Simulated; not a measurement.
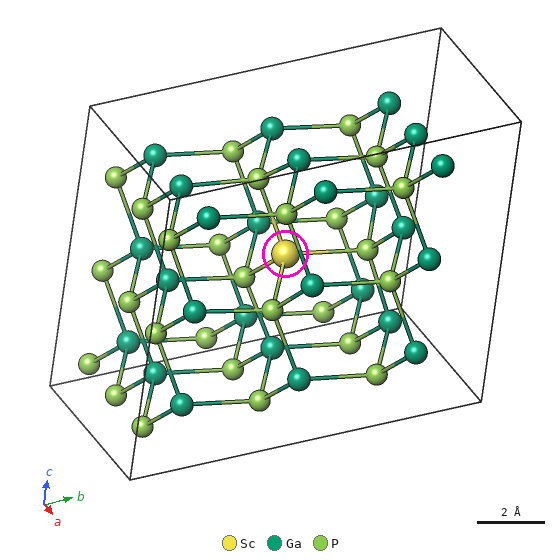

The image is a ball-and-stick drawing of a crystal, viewed slightly off an axis. The parallelepiped is the supercell. The host is GaP, in a cell of 54 sites, and the cell is neutral. A ring marks the defect's site.

What imperfection does the supercell contain?

Answer. Scandium on a gallium site (a substitutional impurity). It is bonded to four P in a tetrahedral arrangement at about 2.5 Å.

The atoms were relaxed in the host's cell with the program, DFT PBE, scalar-relativistic, plane waves, PAW.

The PBE relaxation behind this (54 atoms in its input) took 68 s of wall time on 8 threads of Arm Neoverse V1, with a peak memory of 4.9 GiB. The machine was shared, and the program was a development build.
